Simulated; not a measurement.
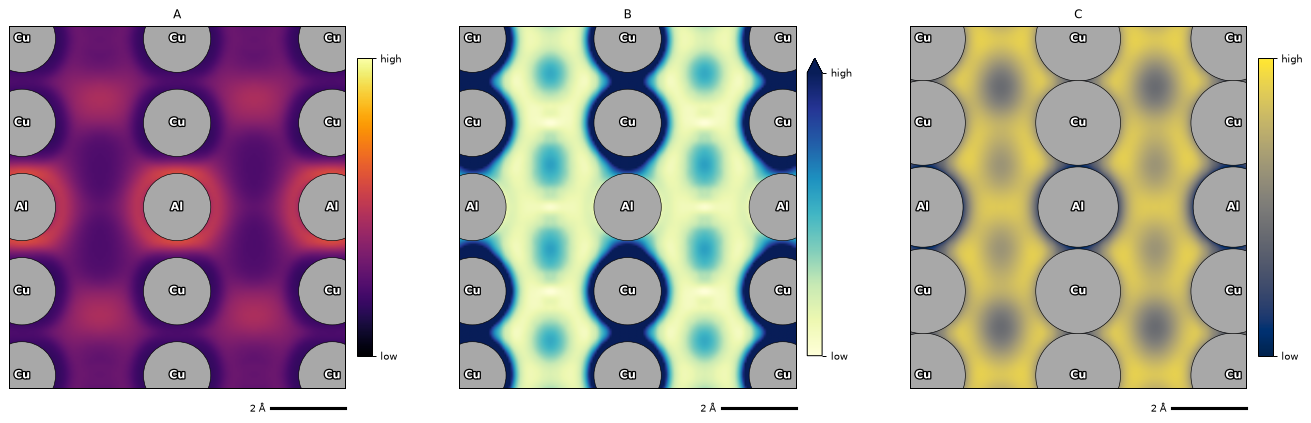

AlCu$_{3}$: 3 fields on the (100) plane of the conventional cell, with unlabelled colour scales. Grey discs cover the atomic cores.

Space group R-3m; a point of a scan over the structure, not its minimum; a cell that goes back to a database of computed crystals (as listed there, or changed since), not necessarily the ambient phase; computed pressure about 4 GPa in this cell; computed without spin polarisation; PAW files of the earlier set (soft_1).

Level of theory: DFT LDA, scalar-relativistic, plane waves, PAW.

The panels show electron localisation function, electrostatic potential energy of an electron and valence pseudo-density in some order. Assign them.

Answer. Panel A: electron localisation function. Panel B: valence pseudo-density. Panel C: electrostatic potential energy of an electron (low next to the atoms, rising into the space between them).

Time and hardware: the LDA single point behind this (4 atoms in its input) took 66 s of wall time on 2 threads of Arm Neoverse N1, with a peak memory of 0.65 GiB. The host was shared with other jobs. The program was a development build.
